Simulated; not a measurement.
# LuCd15Te16 (cell charge +1, with a compensating background) (cell with a defect): what the fields show

Input file:

```
crystal:
  lattice:
    - [6.4910891337, -6.4910891337, 6.4910891337]
    - [-6.4910891337, 6.4910891337, 6.4910891337]
    - [-6.4910891337, -6.4910891337, -6.4910891337]
  atoms:
    - { symbol: Lu, position: [0.25, 0.25, 0.5] }
    - { symbol: Cd, position: [0.5045504602, 0.25, 0.2495279269] }
    - { symbol: Cd, position: [0.75, 0.25, 0.0] }
    - { symbol: Cd, position: [-0.0004720731, 0.5045504602, 0.5] }
    - { symbol: Cd, position: [0.25, 0.5045504602, 0.2495279269] }
    - { symbol: Cd, position: [0.9995279269, 0.25, 0.7545504602] }
    - { symbol: Cd, position: [0.75, 0.75, 0.5] }
    - { symbol: Cd, position: [0.5004720731, 0.5004720731, 0.0050225333] }
    - { symbol: Cd, position: [0.7550225333, 0.5004720731, 0.7504720731] }
    - { symbol: Cd, position: [-0.0045504602, 0.7449774667, 0.2454495398] }
    - { symbol: Cd, position: [0.5045504602, -0.0004720731, 0.5] }
    - { symbol: Cd, position: [0.25, 0.75, 0.0] }
    - { symbol: Cd, position: [0.7449774667, -0.0045504602, 0.2454495398] }
    - { symbol: Cd, position: [0.5004720731, 0.7550225333, 0.7504720731] }
    - { symbol: Cd, position: [-0.0045504602, -0.0045504602, -0.0050225333] }
    - { symbol: Cd, position: [0.25, -0.0004720731, 0.7545504602] }
    - { symbol: Te, position: [0.25, -0.0049483761, 0.5] }
    - { symbol: Te, position: [0.4988407524, -0.0005718136, 0.2494281864] }
    - { symbol: Te, position: [0.7505874341, 0.0011592476, 0.0005874341] }
    - { symbol: Te, position: [-0.0049483761, 0.25, 0.5] }
    - { symbol: Te, position: [0.25, 0.25, 0.2450516239] }
    - { symbol: Te, position: [-0.0005718136, -0.0005718136, 0.7488407524] }
    - { symbol: Te, position: [0.7494125659, 0.5005718136, 0.5] }
    - { symbol: Te, position: [0.5005718136, 0.25, -0.0005874341] }
    - { symbol: Te, position: [0.7494125659, 0.25, 0.7505718136] }
    - { symbol: Te, position: [-0.0005718136, 0.4988407524, 0.2494281864] }
    - { symbol: Te, position: [0.5005718136, 0.7494125659, 0.5] }
    - { symbol: Te, position: [0.25, 0.5005718136, -0.0005874341] }
    - { symbol: Te, position: [0.7505874341, 0.7505874341, 0.2511592476] }
    - { symbol: Te, position: [0.5049483761, 0.5049483761, 0.7549483761] }
    - { symbol: Te, position: [0.0011592476, 0.7505874341, 0.0005874341] }
    - { symbol: Te, position: [0.25, 0.7494125659, 0.7505718136] }
  host:
    lattice:
      - [0.0, 3.2455445669, 3.2455445669]
      - [3.2455445669, 0.0, 3.2455445669]
      - [3.2455445669, 3.2455445669, 0.0]
    atoms:
      - { symbol: Cd, position: [0.0, 0.0, 0.0] }
      - { symbol: Te, position: [0.25, 0.25, 0.25] }
total_charge: 1
basis:
  ecutwfc: 420
  xc_grid: 2
kpoints:
  mp_grid: { grid: [2, 2, 2], shift: [0.5, 0.5, 0.5] }
hamiltonian:
  xc: pbesol
scf:
  occupations: { method: gaussian, width: 0.02 }
output:
  forces: true
  stress: false
  eigenvalues: true
  charged_corrections:
    defect_position: [0.25, 0.25, 0.5]
    epsilon: [[11.9721, 0.0, 0.0], [0.0, 11.9721, 0.0], [0.0, 0.0, 11.9721]]
  write_density: true
  write_potential: true
  elf: true
  volumetric_format: npy
relax:
  adjacent_minimum: "off"
  f_tol: 0.03
  max_steps: 40
```

Command:

```sh
dft run input.yaml --threads 8 --pin off --max-ram 16384MiB --backend cpu --events-out ev --progress --plain --runs-dir out
```

Method: DFT PBEsol, scalar-relativistic, plane waves, PAW.

Core electrons are frozen (PAW), and the valence fields are smoothed inside the atomic spheres.

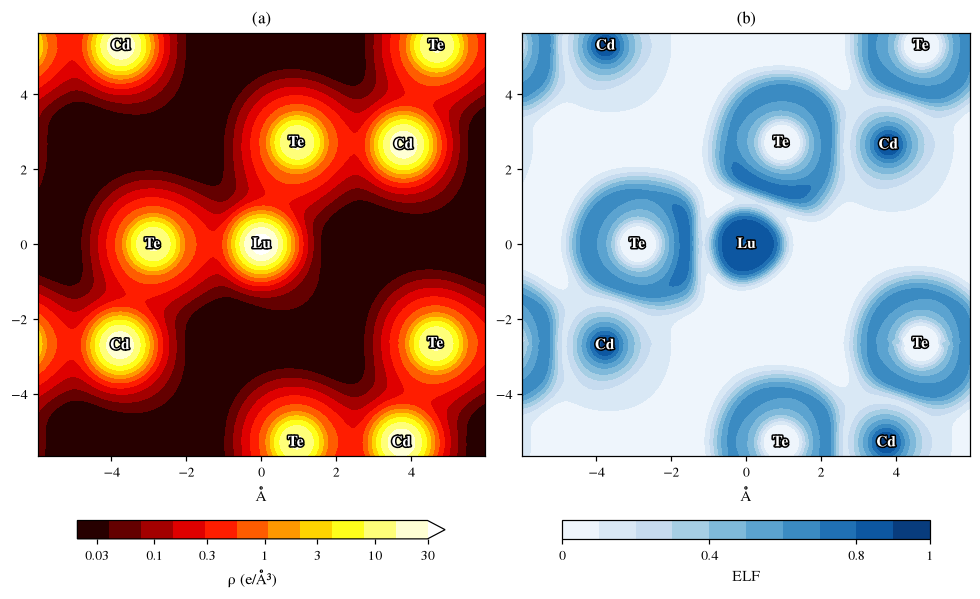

Figure 1. (a) valence pseudo-density; (b) ELF on the (101̄) plane of the calculation cell.

What does the map show?

Answer.
- Atoms in the plane: Lu, Cd and Te.
- Cd–Te (2.80 Å): the density is about 0.35 e/Å³ at the midpoint; the ELF is about 0.50 at the midpoint.
- Lu–Te (2.88 Å): ρ is about 0.36 e/Å³ halfway; the ELF peaks at about 0.75 in the valence shell of Te, 1.3 Å from its nucleus, and is about 0.60 at the midpoint.
- Cd–Te (2.84 Å): the density is about 0.32 e/Å³ at the midpoint; the ELF is about 0.45 at the midpoint and 0.15 at its lowest between the atoms.
- Between the atoms the lowest density in this plane is 0.006 e/Å³.
- The features right at Lu and Cd lie inside the PAW spheres, where the map follows smoothed inner orbitals and isn't to be read closely.

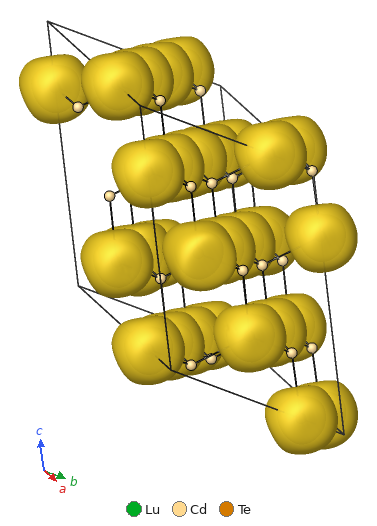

Figure 2. Isosurface of the electron localisation function at 0.55 (yellow), seen slightly off an axis. Core shells and regions of very low density are left out. Sticks mark near contacts.

Describe the localisation domains.

Answer. The ELF exceeds this value in 16 regions wrapped around Te (the valence shell of each), counted in one cell of 32 atoms. Regions shared between cells count once. Along the contacts the grid gives the following. Cd–Te (2.79 Å): the ELF is about 0.50 at the midpoint.

Does the calculation give a band gap?

Answer. It is gapped, with a Kohn–Sham gap of 2.3 eV at the computed k-points (the band edges may lie off the mesh, which would make the gap smaller).

The PBEsol relaxation behind this (32 atoms in its input) took 96 s on 8 threads of Arm Neoverse V2, with a peak memory of 3.7 GiB. The machine was shared with other jobs. The program was a development build.
